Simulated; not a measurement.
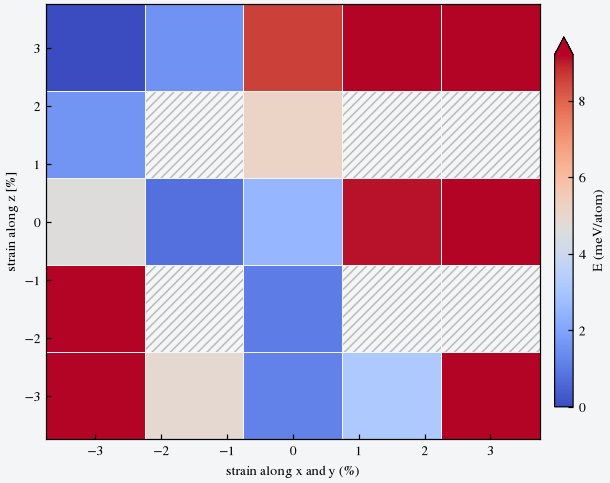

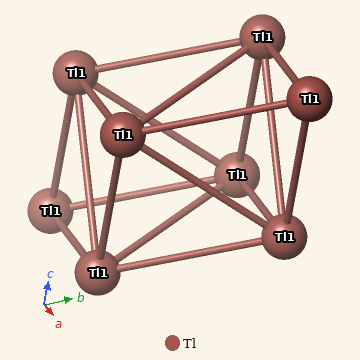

Energy landscape of Tl (Fm-3m, No. 225; 1 atom in the cell). The cell is strained homogeneously, by one strain along x and y and another along z, with fractional coordinates fixed (x, y and z along the cube axes). First axis: strain along x and y. Second axis: strain along z. The scan uses a 5 × 5 grid. At 6 points there is no value. All energies are given in meV/atom relative to the lowest grid point. The reference cell is the one listed in the database, not relaxed at this level. Theory: DFT PBE+D3(BJ), scalar-relativistic, plane waves, PAW. Settings: cutoff 420 eV, k-mesh 16×16×16, gaussian smearing 0.15 eV, no spin polarisation.

Drawn: one coloured cell a grid point, one colour for all values above the top of the scale, hatched blanks where no value was computed. The second picture is the structure at the lowest point

Q: Where are the lowest and the highest points?

A: The lowest grid point is at strain along x and y = −3.0 %, strain along z = 3.0 %. It lies at the edge of the scanned range, so the true minimum may lie outside. Some other grid points that lie below all their computed neighbours, which need not make them true minima: strain along x and y = −1.5 %, strain along z = 0.0 % (0.8 meV/atom higher). The highest grid point, strain along x and y = 3.0 %, strain along z = 3.0 %, lies 34.6 meV/atom above the lowest.
